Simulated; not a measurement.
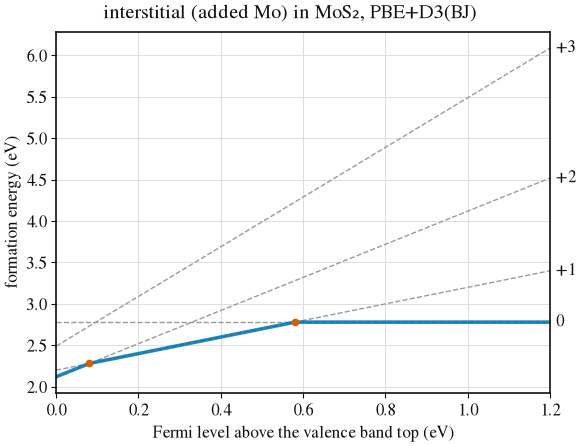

**Figure.** Formation energy of each charge state against the Fermi level for interstitial (added Mo) in MoS₂. The thick line follows the lowest charge state; the axis spans the host's computed gap.

The stable charge changes at 0.08 eV (+2/+1) and 0.58 eV (+1/0) above the valence band top. Of the charges run, the lowest is +2 at the valence band top, 0 at mid-gap and 0 at the conduction band bottom, 1.20 eV higher. With the Fermi level at mid-gap the formation energy is 2.8 eV against the elements' standard states.

How it was computed, with an electronic-structure code: charge states of a point defect in a periodic supercell, each relaxed, energies over the elements' standard states with the Fermi level at the host's valence band top, point-charge and potential alignment terms added, no band filling term, levels over that top; plane waves with PAW datasets; energies extrapolated to zero smearing. Level: PBE with D3(BJ), allowed.

| setting | value |
| --- | --- |
| host atoms in supercell | 36 |
| wave cutoff | 420 eV |
| k mesh | 2×2×2 |
| occupations | Gaussian |
| smearing width | 0.01 eV |
| k shift | (0.5, 0.5, 0.5) (mesh steps) |
| start displacement | 0 Å |
| defect kind | interstitial |
| added element | Mo |
| defect place | (0, 0, 0.5) (fraction of the host cell vector) |
| host gap | 1.2 eV |
| static dielectric xx yy zz | (14.12, 14.12, 4.7) |

Cell as given: a = 3.150 Å, b = 3.149 Å, c = 6.645 Å, α = 90.00°, β = 90.00°, γ = 120.00°; 3 atoms.

Note: a crossing between the sampled k points may be missed; charged cell in a neutralising background; coarse k mesh; potential alignment in doubt; small supercell; starting moments lost; symmetry that the supercell leaves at the site kept.

Wall times: PBE+D3(BJ) single point (36 atoms), 5.1 s on 4 threads of AMD EPYC 9R45 (Zen 5); PBE+D3(BJ) relaxation (4 runs, 37 atoms), 71 s to 2.3 min each on 4 threads of Intel Xeon Platinum 8488C (Sapphire Rapids). Launch command: `dft run input.yaml --threads 4 --pin off --max-ram 10240MiB --backend cpu --events-out ev --progress --plain --runs-dir out`. This isn't a like-for-like benchmark. The machines were shared, so the times are rough. The program was a development build.
